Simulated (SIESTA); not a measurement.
# A series of single points on ZrPbO₃

System: ZrPbO₃ (Amm2, 5 atoms in the cell).
Method: Kohn-Sham DFT of a periodic cell, LDA, PseudoDojo 0.4 standard, converted to PSML, no spin polarisation (SIESTA 5.4.2).

The 7 runs differ only in the geometry, by an even scaling of the cell at fixed fractional positions. The structure derives from an entry of the Crystallography Open Database.

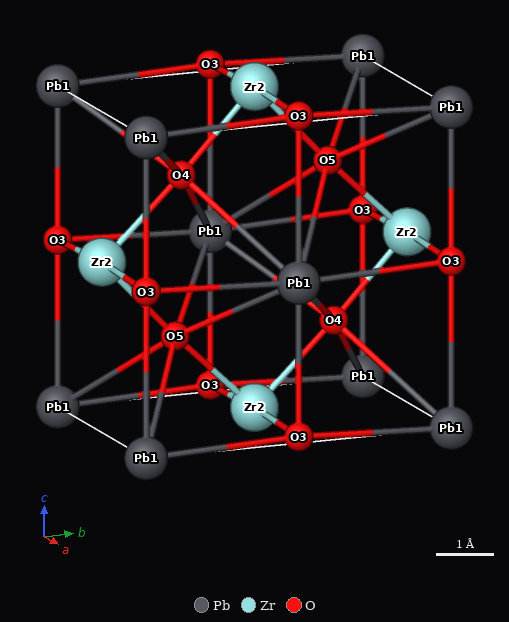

Figure 1. The structure of run 4 (ball-and-stick view of the cell 2 times as large as that of the calculation, set on its symmetry axes, seen slightly off an axis; atoms are numbered from 1 in the order of the input). An atom can appear more than once, as a periodic image.

**Input of run 4**
```
SystemName                      ZrPbO3
SystemLabel                     ZrPbO3
NumberOfSpecies                 3
NumberOfAtoms                   5
%block ChemicalSpeciesLabel
  1  82 Pb
  2  40 Zr
  3   8 O
%endblock ChemicalSpeciesLabel

LatticeConstant                 1.0 Ang
%block LatticeVectors
     4.1340000000     0.0000000000     0.0000000000
     0.0000000000     2.9450000000     2.9485000000
     0.0000000000    -2.9450000000     2.9485000000
%endblock LatticeVectors
AtomicCoordinatesFormat         Fractional
%block AtomicCoordinatesAndAtomicSpecies
     0.0000000000     0.0000000000     0.0000000000  1  Pb
     0.5000000000     0.5310000000     0.5310000000  2  Zr
     0.0000000000     0.5200000000     0.5200000000  3  O
     0.5000000000     0.0380000000     0.5180000000  3  O
     0.5000000000     0.5180000000     0.0380000000  3  O
%endblock AtomicCoordinatesAndAtomicSpecies

%block kgrid.MonkhorstPack
    5   0   0  0.0
    0   5   0  0.0
    0   0   5  0.0
%endblock kgrid.MonkhorstPack
XC.Functional                   LDA
XC.Authors                      PW92
PAO.BasisSize                   DZP
PAO.EnergyShift                 0.003 Ry
Mesh.Cutoff                     800 Ry
OccupationFunction              FD
ElectronicTemperature           0.05 eV
MaxSCFIterations                120
SCF.MustConverge                false
SCF.Mixer.Method                Pulay
SCF.Mixer.Weight                0.25
SCF.Mixer.History               8
SCF.DM.Tolerance                5.0e-05
SCF.H.Tolerance                 1.0e-03 eV
WriteForces                     true
Charge.Mulliken                 end
%block PAO.Basis
  Pb 4
  n=6 0 2
    6.142 0.000
  n=6 1 2
    8.773 0.000
  n=5 2 2
    4.164 0.000
  n=6 2 1
    8.773
  Zr 5
  n=4 0 2
    3.504 0.000
  n=5 0 2
    8.951 0.000
  n=4 1 2
    4.065 0.000
  n=5 1 1
    8.951
  n=4 2 2
    7.326 0.000
%endblock PAO.Basis
```

Command:
```bash
siesta < ZrPbO3.fdf > ZrPbO3.out 2>&1
```

Run 3 differs from it as follows:
```diff
-     4.1340000000     0.0000000000     0.0000000000
-     0.0000000000     2.9450000000     2.9485000000
-     0.0000000000    -2.9450000000     2.9485000000
+     4.1062541976     0.0000000000     0.0000000000
+     0.0000000000     2.9252343038     2.9287108131
+     0.0000000000    -2.9252343038     2.9287108131
```

**Results, with one run withheld**

| run | volume per atom (Å³) | free energy per atom, from the lowest run given (meV) | pressure (GPa) | gap on the mesh (eV) |
| --- | --- | --- | --- | --- |
| 1 | 13.497 | 15.54 | 9.02 | 3.02 |
| 2 | 13.784 | 3.29 | 4.74 | 2.94 |
| 3 | 14.072 | ? | ? | ? |
| 4 | 14.359 | 0.00 | −2.61 | 2.77 |
| 5 | 14.646 | 7.51 | −5.73 | 2.70 |
| 6 | 14.933 | 20.37 | −8.55 | 2.63 |
| 7 | 15.220 | 37.98 | −11.04 | 2.56 |

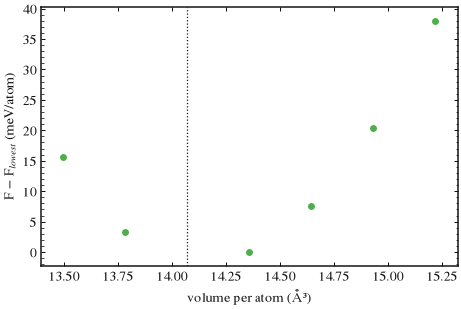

Figure 2. Free energy per atom of the runs given; the dotted line marks run 3.

What should run 3 give?

A cubic polynomial in V^(−2/3) (the Birch–Murnaghan form), fitted to the 6 runs given, misses them by at most 0.01 meV per atom. With x = V^(−2/3) − 0.16907 Å⁻², it reads F = 0.43037 − 2319.8 x + 5.9415e+05 x² + 4.1302e+05 x³ (meV per atom). At run 3 it gives −1.65 meV per atom, and the run itself gives −1.66. The slope of the fit gives a pressure −dF/dV of 0.85 GPa there, and the run prints 0.85 GPa. The fit has its minimum at 14.140 Å³ per atom, where V d²F/dV² gives 176 GPa. Cell shape and fractional positions are held, so this is the stiffness under even scaling; the relaxed bulk modulus wasn't computed. The gap on the mesh goes, without turning, from 3.02 eV in run 1 to 2.56 eV in run 7; run 3 has 2.85 eV. These are gaps of this functional on this mesh, which can miss the band edges; they aren't the measured gap.

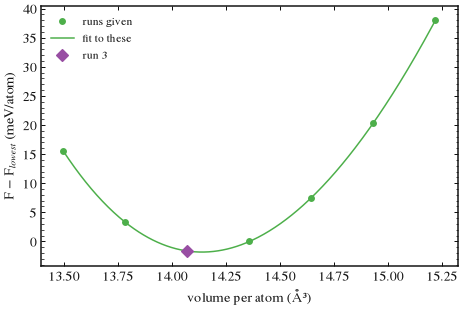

Figure 3. The fit and the withheld run.

**Some lines of the output (run 3)**
```
[...]
outcell: Cell volume (Ang**3)        :     70.3579
stepf: Fermi-Dirac step function
siesta: Etot    =     -4631.175552
siesta: FreeEng =     -4631.175552
        iscf     Eharris(eV)        E_KS(eV)     FreeEng(eV)     dDmax    Ef(eV) dHmax(eV)
siesta: E_KS(eV) =            -4642.9959
siesta: E_KS - E_eggbox =     -4642.9959
siesta: Etot    =     -4642.995945
siesta: FreeEng =     -4642.995945
siesta:         Fermi =      -6.526275
siesta: Cell volume =         70.357917 Ang**3
    Orbital volume contribution        =           4.163241 eV
```

Notes: Points of doubt noted for this run: mulliken charges of long orbitals. Spin–orbit coupling is left out, which matters for Pb. With a small basis of atomic orbitals these values can differ much from converged plane-wave results.

Cost: 7 timed runs behind this (LDA single point; inputs of 5 atoms) took 1.7 to 1.9 min of wall time each (median 1.8 min), on one thread of Intel Xeon Platinum 8488C (Sapphire Rapids). Launch command of the longest: `siesta ZrPbO3.fdf > ZrPbO3.out 2>&1`. The hosts were shared with other jobs, which can slow a run.
